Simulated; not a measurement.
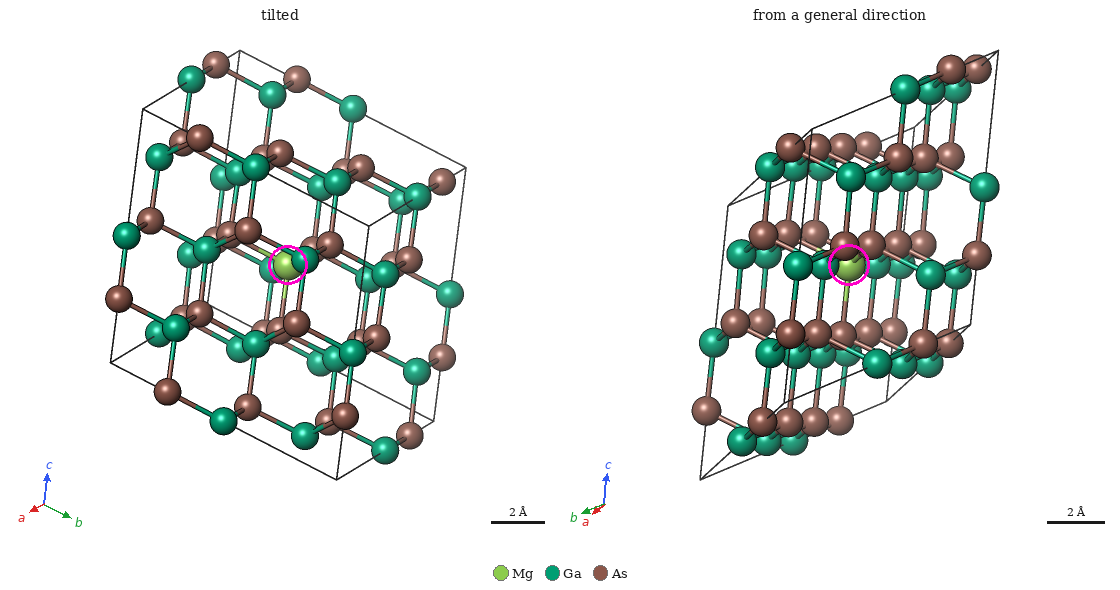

A ball-and-stick rendering, viewed slightly off an axis and from a general direction. The supercell is drawn as a box. The host is GaAs, in a cell of 32 sites, and the cell carries a charge of -1. A ring marks the defect's site.

> Find the defect and describe its site.

Magnesium on a gallium site (a substitutional impurity). It is bonded to four As in a tetrahedral arrangement at about 2.5 Å.

The atoms were relaxed in the host's cell with DFT PBEsol, scalar-relativistic, plane waves, PAW.

Cost: the PBEsol relaxation behind this (32 atoms in its input) took 14 min on 4 threads of Arm Neoverse N1, with a peak memory of 4.8 GiB. The machine was shared, so the time is rough. The program was a development build.
